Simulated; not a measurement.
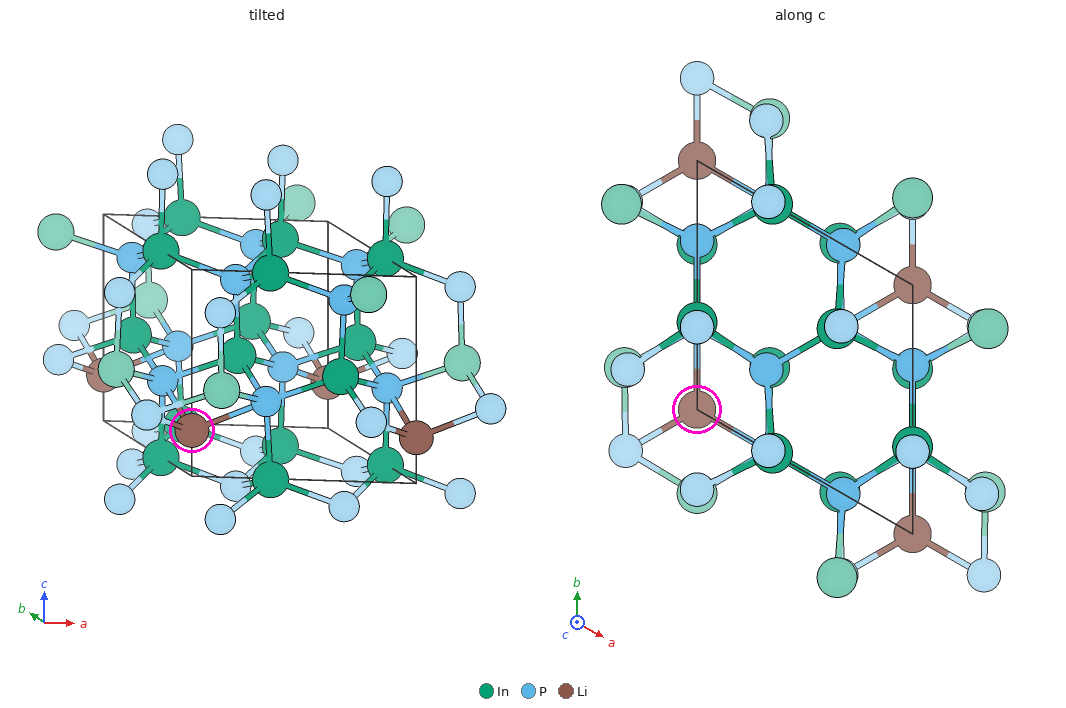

The crystal in a ball-and-stick representation, seen slightly off an axis and along the c axis. The wireframe shows the conventional unit cell. Outside the box, the atoms bonded to those within are drawn, in fainter colours.

The box has a = 7.19 Å, b = 7.19 Å, c = 6.81 Å, α = 90.00°, β = 90.00°, γ = 120.00°.

A stick is drawn for In–P up to 3.17 Å, Li–P up to 3.06 Å (cut-off distances).

**Which compound is drawn?**

LiIn6P6. The cell holds 1 Li, 6 In, 6 P, counting shared atoms by their share.

**What element is marked by the ring, and how is it coordinated?**

It is the only lithium atom in the cell, bonded to three P in a trigonal pyramidal arrangement at about 2.6 Å.

**What space-group symmetry does the structure have?**

P31m (No. 157), with In on 3c, In on 3c, P on 3c, P on 3c and Li on 1a.

**What is In bonded to?**

Four P in a tetrahedral arrangement at about 2.5 to 2.6 Å.

**How far does the bonding extend?**

The bonds build a three-dimensional framework.

Starting structure: a structure listed in the Materials Project, repeated into a supercell with a point defect put in. Later steps of the study changed the cell or its atoms. The program was used for an electronic-structure calculation on it.

Cost: a run of the PBEsol path search behind this (13 atoms in its input) took 35 s of wall time on 4 threads of Intel Xeon at 2.6 GHz (Ice Lake), with a peak memory of 1.2 GiB. The command was `dft run input.yaml --threads 4 --pin off --max-ram 8192MiB --backend cpu --events-out ev --progress --plain --runs-dir out`. The host was shared with other jobs. The program was a development build.
